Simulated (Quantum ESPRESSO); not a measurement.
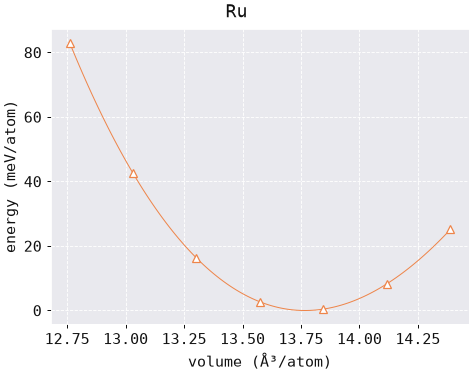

Method: plane-wave DFT, no spin polarisation; energies at scaled volumes of the given cell, shape and fractions fixed, counted from the fit's minimum, third-order Birch-Murnaghan fit (Quantum ESPRESSO 7.5). Level: PBE.

```tsv
setting	value
k mesh	11×11×6
occupations	Fermi–Dirac
smearing width	0.05 eV
potentials	unnamed-code NC SR PBE
wave cutoff	1143 eV
density cutoff	4572 eV
```

Cell as given: a = 2.706 Å, b = 2.706 Å, c = 4.282 Å, α = 90.00°, β = 90.00°, γ = 120.00°; 2 atoms.

**Figure.** Energy against volume for Ru, space group P6_3/mmc (No. 194).

A third-order Birch–Murnaghan fit gives V0 = 13.77 Å³/atom, B0 = 312 GPa and B′ = 4.8. The energy is 83.04 meV/atom at volume 12.76 Å³/atom and 25.16 meV/atom at 14.39 Å³/atom; the lowest computed point is at volume 13.85 Å³/atom (0.44 meV/atom).

Keep in mind: the atomic fractions, and in a volume scan the shape, are frozen while scaling, which makes layered, chain and framework solids too stiff.

Timing: the PBE equation of state behind this (2 atoms in its input) took 5.7 min on one thread of Arm Neoverse V1. The command was `OMP_NUM_THREADS=1 pw.x -in pw.in > pw.out`. The host was shared, so the time is rough.
